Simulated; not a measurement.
# LiPd: properties at the relaxed cell, part 2 of 2

This session takes LiPd and sets out to see whether it has a gap, which orbitals make up the states near it and how charge is shared, compare with the cell as listed and measure the bulk modulus from energies at several volumes.

DFT PBE, scalar-relativistic, plane waves, PAW. Earlier steps stand in the parts before.

## 7. The cell scaled to 1.06 of its volume

File input.yaml:

```yaml
crystal:
  lattice:
    - [2.8477102543, 0.0, 0.0]
    - [-1.4238551271, 2.4661894228, 0.0]
    - [0.0, 0.0, 4.2598984]
  atoms:
    - { symbol: Li, position: [0.0, 0.0, 0.0] }
    - { symbol: Pd, position: [0.3333333333, 0.6666666667, 0.5] }
basis:
  ecutwfc: 420
kpoints:
  mp_grid: { grid: [18, 18, 10] }
hamiltonian:
  xc: pbe
scf:
  occupations: { method: gaussian, width: 0.1 }
output:
  forces: true
  stress: true
  eigenvalues: true
relax:
  adjacent_minimum: "off"
  f_tol: 0.01
  max_steps: 30
  cell: { stress_tol: 0.1, fix: [volume] }
```

Run with:

```console
$ dft run input.yaml --threads 1 --pin off --max-ram 2560MiB --backend cpu --events-out ev --progress --plain --runs-dir out
```

Standard output (excerpt; [...] marks lines left out):

```text
[...]
relax step   3: F+E_penalty+E_count = -7178.39393495 eV  Δ(F+E_penalty+E_count) = +2.295e-6 eV  max|allowed force component| = 1.619e-17 eV/Å  Δτ_max = 0.0000 Å  P = -3.973 GPa  Ω = 29.917 Å³  fix = [volume]  reactions: volume -3.973 GPa  stress off target by 2.49e-2 GPa on what of the [...]
SCF converged after 7 iterations
Free energy (F): -7178.393935 eV
[...]
E sigma→0 (E₀):  -7178.391618 eV
Entropy (-TS):   -0.004634 eV (-2.317 meV/atom)
Fermi energy:    10.543671 eV
[...]
--- Forces (eV/Å), atoms counted from 1 ---
  atom   1  Li     0.00000000     0.00000000    -0.00000000
  atom   2  Pd    -0.00000000    -0.00000000     0.00000000
[...]
--- Stress (GPa, compression-positive) ---
       -3.985719       0.000000       0.000000
        0.000000      -3.985719      -0.000000
        0.000000      -0.000000      -3.948362
  P = ⅓ Tr σ = -3.9733 GPa (-39.733 kbar)
--- Band table (eV; the first three rows and the last of 222) ---
  k-point 0: bands = ["-73.3027", "-39.0218", "-38.9236", "-38.9236", "-35.1441", "5.0529", "7.0474", "8.2790", "8.2790", "9.5718", "9.5718", "11.8315", "17.5788", "26.2516", "26.2516"]
[...]
--- Relaxed structure (2 steps of the walk, 2 accepted, 1 SCFs on fresh bases) ---
  F+E_penalty+E_count = -7178.39393495 eV   max|allowed force component| = 1.619e-17 eV/Å   (the final SCF, on the basis selected at the relaxed cell)
  cell:  # Å, volume = 29.9172 Å³
    - [2.8426680639636075, -2.8816429792699292e-11, 0.0]
    - [-1.421334031956848, 2.4618227579336205, 0.0]
    - [0.0, 0.0, 4.275023815541154]
  atoms:
    - { symbol: Li, position: [-1.5407439555097887e-33, -2.7755575615628907e-17, 0.0] }
    - { symbol: Pd, position: [0.33333333333333326, 0.6666666666666664, 0.5] }
```

Wall time 32 s (1 thread of an Arm CPU, shared host); peak memory 0.4 GiB.

## 8. The cell scaled to 0.91 of its volume

Edit input.yaml of step 7 so:

```diff
@@ -2,5 +2,5 @@
   lattice:
-    - [2.8477102543, 0.0, 0.0]
-    - [-1.4238551271, 2.4661894228, 0.0]
-    - [0.0, 0.0, 4.2598984]
+    - [2.7232922087, 0.0, 0.0]
+    - [-1.3616461044, 2.3584402347, 0.0]
+    - [0.0, 0.0, 3.9988754647]
   atoms:
```

Run with:

```console
$ dft run input.yaml --threads 1 --pin off --max-ram 2560MiB --backend cpu --events-out ev --progress --plain --runs-dir out
```

Standard output (excerpt; [...] marks lines left out):

```text
[...]
relax step   4: F+E_penalty+E_count = -7178.34982971 eV  Δ(F+E_penalty+E_count) = -2.593e-6 eV  max|allowed force component| = 1.966e-17 eV/Å  Δτ_max = 0.0000 Å  P = +9.086 GPa  Ω = 25.684 Å³  fix = [volume]  reactions: volume +9.086 GPa  stress off target by 6.95e-4 GPa on what of the [...]
SCF converged after 8 iterations
Free energy (F): -7178.349830 eV
[...]
E sigma→0 (E₀):  -7178.347705 eV
Entropy (-TS):   -0.004249 eV (-2.124 meV/atom)
Fermi energy:    12.954611 eV
[...]
--- Forces (eV/Å), atoms counted from 1 ---
  atom   1  Li    -0.00000000     0.00000000     0.00000000
  atom   2  Pd    -0.00000000    -0.00000000     0.00000000
[...]
--- Stress (GPa, compression-positive) ---
        9.085830      -0.000000       0.000000
        0.000000       9.085830      -0.000000
        0.000000      -0.000000       9.086873
  P = ⅓ Tr σ = 9.0862 GPa (90.862 kbar)
--- Band table (eV; the first three rows and the last of 222) ---
  k-point 0: bands = ["-71.2446", "-36.9672", "-36.8084", "-36.8084", "-32.5247", "6.7996", "8.8436", "10.2236", "10.2236", "11.8216", "11.8216", "14.4852", "21.5627", "29.7512", "29.7512"]
[...]
--- Relaxed structure (3 steps of the walk, 3 accepted, 1 SCFs on fresh bases) ---
  F+E_penalty+E_count = -7178.34982971 eV   max|allowed force component| = 1.966e-17 eV/Å   (the final SCF, on the basis selected at the relaxed cell)
  cell:  # Å, volume = 25.6837 Å³
    - [2.7313907870138907, 2.8953223369552196e-11, -1.4940992380471112e-19]
    - [-1.3656953935320195, 2.365453809202324, 7.470496190372735e-20]
    - [-2.1939315824129223e-19, 3.4804182358766938e-34, 3.975197274753607]
  atoms:
    - { symbol: Li, position: [-4.189674089005279e-56, -2.775557561562892e-17, -8.352389719038111e-53] }
    - { symbol: Pd, position: [0.3333333333333333, 0.6666666666666667, 0.5000000000000001] }
```

It took 33 s on 1 thread of an Arm CPU, shared host; peak memory 0.39 GiB.

## 9. The cell scaled to 1.10 of its volume

Edit input.yaml of step 8 so:

```diff
@@ -2,5 +2,5 @@
   lattice:
-    - [2.7232922087, 0.0, 0.0]
-    - [-1.3616461044, 2.3584402347, 0.0]
-    - [0.0, 0.0, 3.9988754647]
+    - [2.8779843218, 0.0, 0.0]
+    - [-1.4389921609, 2.4924075344, 0.0]
+    - [0.0, 0.0, 4.3281351321]
   atoms:
@@ -20,2 +20,6 @@
   eigenvalues: true
+  write_density: true
+  write_potential: true
+  elf: true
+  volumetric_format: npy
 relax:
```

Run with:

```console
$ dft run input.yaml --threads 1 --pin off --max-ram 2560MiB --backend cpu --events-out ev --progress --plain --runs-dir out
```

Standard output (excerpt; [...] marks lines left out):

```text
Warning: RAYON_NUM_THREADS=1 ignored (pool sized by the plan → 1); use --threads N
[...]
[... 4 set-up lines as earlier in the session ...]
[...]
Crystal: 2 atoms, lattice volume = 31.046 Å³
Basis set: ecut = 420 eV, 627 PW (Γ), exchange–correlation on 40×40×60 points (8 copies of the dense FFT grid, shifted against one another)
Bands: 15, of which v1, the nominal top of the filled ones, is band 11 counted from 1 (10 counted from 0)
[... 1 set-up line as earlier in the session ...]
Space group: P-6m2 (ITA 187), of the structure as read, at distance tolerance 3.1e-5 Å
k-points: 222 of 3240 (time reversal used)
[...]
--- Stress (GPa, compression-positive) ---
       -5.987635       0.000000      -0.000000
       -0.000000      -5.987635      -0.000000
       -0.000000      -0.000000      -5.949497
  P = ⅓ Tr σ = -5.9749 GPa (-59.749 kbar)
--- Band table (eV; the first three rows and the last of 222) ---
  k-point 0: bands = ["-73.7526", "-39.4725", "-39.3852", "-39.3852", "-35.7385", "4.6793", "6.6567", "7.8512", "7.8512", "9.0747", "9.0747", "11.2715", "16.7234", "25.4337", "25.4337"]
[...]
--- Relaxed structure (2 steps of the walk, 2 accepted, 1 SCFs on fresh bases) ---
  F+E_penalty+E_count = -7178.35865097 eV   max|allowed force component| = 1.214e-17 eV/Å   (the final SCF, on the basis selected at the relaxed cell)
  cell:  # Å, volume = 31.0462 Å³
    - [2.8722077180568224, 4.702854523819994e-34, 0.0]
    - [-1.4361038590284112, 2.4874048487829405, 9.275457779161128e-20]
    - [0.0, 1.6107090885594776e-19, 4.3455621890186915]
  atoms:
    - { symbol: Li, position: [-1.9017818122382434e-54, -2.7755575615628914e-17, 5.933055494203974e-35] }
    - { symbol: Pd, position: [0.33333333333333337, 0.6666666666666667, 0.5000000000000001] }
```

Wall time 33 s (1 thread of an Arm CPU, shared host); peak memory 0.41 GiB.

Relaxation path:

```csv
step,energy from step 1 (eV/cell),largest force component (eV/Å),pressure (GPa),volume (Å³)
1,0.0000,0.0000,-6.03,31.05
2,-0.0002,0.0000,-5.98,31.05
3,-0.0002,0.0000,-5.97,31.05
```

Step 1 is the start. Step 3 repeats the geometry before it on a plane-wave basis chosen anew for that cell, so its energy need not be comparable with the rows above.

|  | before | after | change |
| --- | --- | --- | --- |
| a (Å) | 2.878 | 2.872 | -0.2 % |
| b (Å) | 2.878 | 2.872 | -0.2 % |
| c (Å) | 4.328 | 4.346 | +0.4 % |
| volume (Å³/atom) | 15.52 | 15.52 | 0.0 % |
| shortest distance (Å) | 2.728 | 2.733 | +0.2 % |
| space group (0.01 Å) | P-6m2 | P-6m2 | same |

Forces and stress were held to the start's 12 operations: a distortion of lower symmetry was not tested.

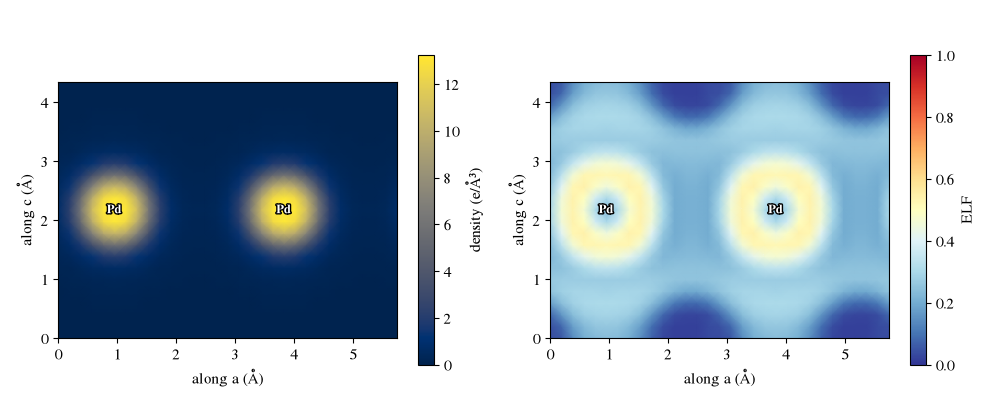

Density (left) and ELF (right) in a lattice plane of the grid's cell (edges 2.87 and 4.35 Å, at 0.667 of the third edge), which holds Pd. Only atoms in the plane are labelled. Both are smooth fields of the valence electrons: close to the nuclei they are not physical.

## 10. Volume × 0.88

Edit input.yaml of step 9 so:

```diff
@@ -2,5 +2,5 @@
   lattice:
-    - [2.8779843218, 0.0, 0.0]
-    - [-1.4389921609, 2.4924075344, 0.0]
-    - [0.0, 0.0, 4.3281351321]
+    - [2.7010394883, 0.0, 0.0]
+    - [-1.3505197442, 2.3391688135, 0.0]
+    - [0.0, 0.0, 3.9310247599]
   atoms:
```

Run with:

```console
$ dft run input.yaml --threads 1 --pin off --max-ram 2560MiB --backend cpu --events-out ev --progress --plain --runs-dir out
```

Standard output (excerpt; [...] marks lines left out):

```text
Warning: RAYON_NUM_THREADS=1 ignored (pool sized by the plan → 1); use --threads N
[...]
[... 4 set-up lines as earlier in the session ...]
[...]
Crystal: 2 atoms, lattice volume = 24.837 Å³
Basis set: ecut = 420 eV, 487 PW (Γ), exchange–correlation on 40×40×54 points (8 copies of the dense FFT grid, shifted against one another)
Bands: 15, of which v1, the nominal top of the filled ones, is band 11 counted from 1 (10 counted from 0)
[... 1 set-up line as earlier in the session ...]
Space group: P-6m2 (ITA 187), of the structure as read, at distance tolerance 2.9e-5 Å
k-points: 222 of 3240 (time reversal used)
[...]
  atom   2  Pd     0.00000000     0.00000000     0.00000000
[...]
--- Stress (GPa, compression-positive) ---
       13.258033      -0.000000       0.000000
       -0.000000      13.258033       0.000000
        0.000000       0.000000      13.254680
  P = ⅓ Tr σ = 13.2569 GPa (132.569 kbar)
--- Band table (eV; the first three rows and the last of 222) ---
  k-point 0: bands = ["-70.7440", "-36.4694", "-36.2933", "-36.2933", "-31.9130", "7.2332", "9.2824", "10.6941", "10.6941", "12.3628", "12.3628", "15.1540", "22.5462", "30.5445", "30.5445"]
[...]
--- Relaxed structure (3 steps of the walk, 3 accepted, 1 SCFs on fresh bases) ---
  F+E_penalty+E_count = -7178.29109361 eV   max|allowed force component| = 6.476e-17 eV/Å   (the final SCF, on the basis selected at the relaxed cell)
  cell:  # Å, volume = 24.8370 Å³
    - [2.70923254616523, 2.895507613464208e-11, 0.0]
    - [-1.3546162731076907, 2.346264209724209, 0.0]
    - [0.0, 0.0, 3.907284889959107]
  atoms:
    - { symbol: Li, position: [0.0, -2.7755575615628914e-17, 0.0] }
    - { symbol: Pd, position: [0.33333333333333326, 0.6666666666666666, 0.5] }
```

Run time: 33 s. Hardware: 1 thread of an Arm CPU, shared host; peak memory 0.39 GiB.

Step by step:

```
step  E - E(step 1) (eV/cell)  largest force component (eV/Å)  pressure (GPa)  volume (Å³)
   1                   0.0000                          0.0000           13.53        24.84
   2                  -0.0006                          0.0000           13.30        24.84
   3                  -0.0007                          0.0000           13.26        24.84
   4                  -0.0007                          0.0000           13.26        24.84
```

Step 1 is the start. Step 4 repeats the geometry before it on a plane-wave basis chosen anew for that cell, so its energy need not be comparable with the rows above.

|  | before | after | change |
| --- | --- | --- | --- |
| a (Å) | 2.701 | 2.709 | +0.3 % |
| b (Å) | 2.701 | 2.709 | +0.3 % |
| c (Å) | 3.931 | 3.907 | -0.6 % |
| volume (Å³/atom) | 12.42 | 12.42 | 0.0 % |
| shortest distance (Å) | 2.509 | 2.503 | -0.3 % |
| space group (0.01 Å) | P-6m2 | P-6m2 | same |

Forces and stress were held to the start's 12 operations: a distortion of lower symmetry was not tested.

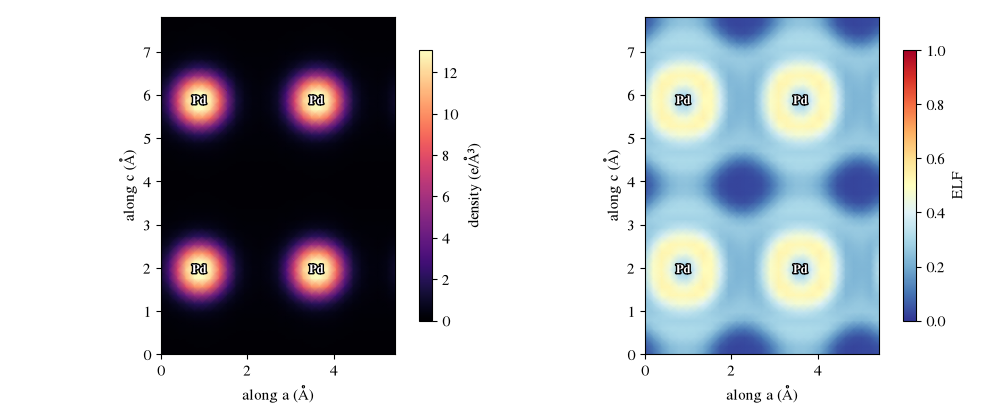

Density (left) and ELF (right) in a lattice plane of the grid's cell (edges 2.71 and 3.91 Å, at 0.667 of the third edge), which holds Pd. Only atoms in the plane are labelled. Both are smooth fields of the valence electrons: close to the nuclei they are not physical.

## 11. Equation of state

```
volume (Å³/atom)  energy above the lowest point (meV/atom)  pressure (GPa)  gap on the mesh (eV)
          12.418                                      62.4           13.26                  0.00
          12.842                                      33.0            9.09                  0.00
          13.265                                      13.8            5.57                  0.00
          13.689                                       3.3            2.56                  0.00
          14.112                                       0.0            0.01                  0.00
          14.535                                       2.9           -2.15                  0.00
          14.959                                      11.1           -3.97                  0.00
          15.523                                      28.7           -5.97                  0.00
```

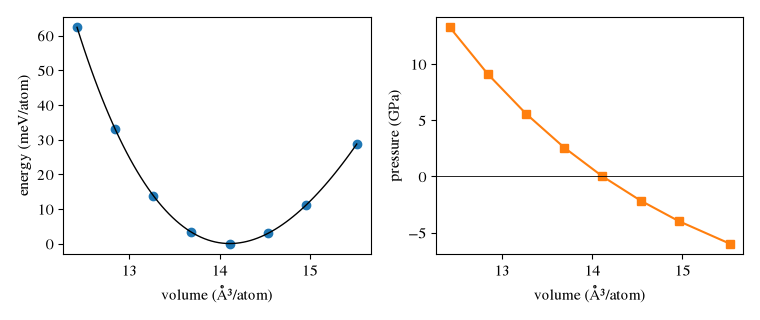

Energy with the third-order Birch-Murnaghan fit and pressure against volume.

## 12. What came out

The summary covers parts 1 to 2.

```
                     quantity                                                           value
                          gap                                                    none (metal)
    states at the Fermi level                                            0.50 per eV per cell
                Bader charges                                            Li +0.83, Pd -0.83 e
                  listed cell  3.5 meV/atom above the relaxed cell, 2.7 GPa, gap none (metal)
equilibrium volume of the fit                                                   14.11 Å³/atom
                 bulk modulus                                                          78 GPa
      its pressure derivative                                                             4.5
```

There is no gap at this level. Of the projected weight within 0.25 eV of the Fermi level, the largest part is Pd 4d (71 %). The projections leave out shells that the potentials don't hold, such as empty d states. Bader charges reach 0.8 e, so charge transfer in this metal is strong. The listed cell costs 3.5 meV/atom and carries a pressure of 2.7 GPa at this level. The fit puts the minimum at 14.11 Å³/atom with B = 78 GPa and B' = 4.5.

Hardware for the timed runs behind this: one thread of Intel Xeon Platinum 8488C (Sapphire Rapids), where recorded. Some machines were shared with other jobs. The program was a development build.
